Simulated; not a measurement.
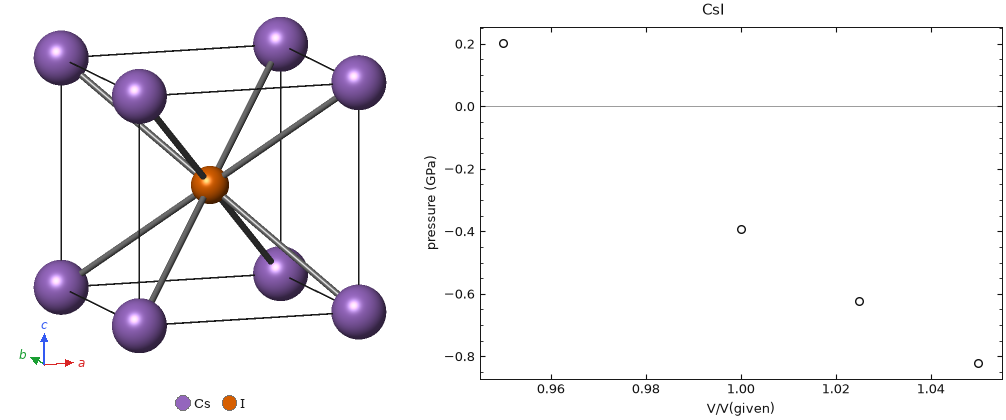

The figure shows the pressure against V/V(given) for CsI, space group Pm-3m (No. 221). The conventional cell is drawn beside the plot.

Structure:
```xyz
2
Lattice="4.6652 0.0000 0.0000 0.0000 4.6652 0.0000 0.0000 0.0000 4.6652" Properties=species:S:1:pos:R:3 pbc="T T T"
Cs    0.0000    0.0000    0.0000
I     2.3326    2.3326    2.3326
```

Method: periodic Kohn-Sham DFT of a crystal at fixed atoms, scaled to the stated factor times the given cell; pressure positive in compression. Level: r2SCAN.

```csv
setting,value
method,frozen-core PAW
relativity,scalar
k mesh,7×7×7
occupations,Fermi–Dirac
smearing width,0.02 eV
wave cutoff,500 eV
PAW set,soft_2
```

V(given) is 50.77 Å³/atom.

The point at V/V(given) 0.975 is left out of the plot. What does the calculation give there?

```
V/V(given)  pressure (GPa)
     0.975          -0.117
```

Caveats: PAW files made with PBE; no spin-orbit coupling on heavy atoms.

Time and hardware: 5 timed runs behind this (inputs of 2 atoms) took 7.9 to 18 s of wall time each (median 8 s), on one thread (processor not recorded). The program was a development build.
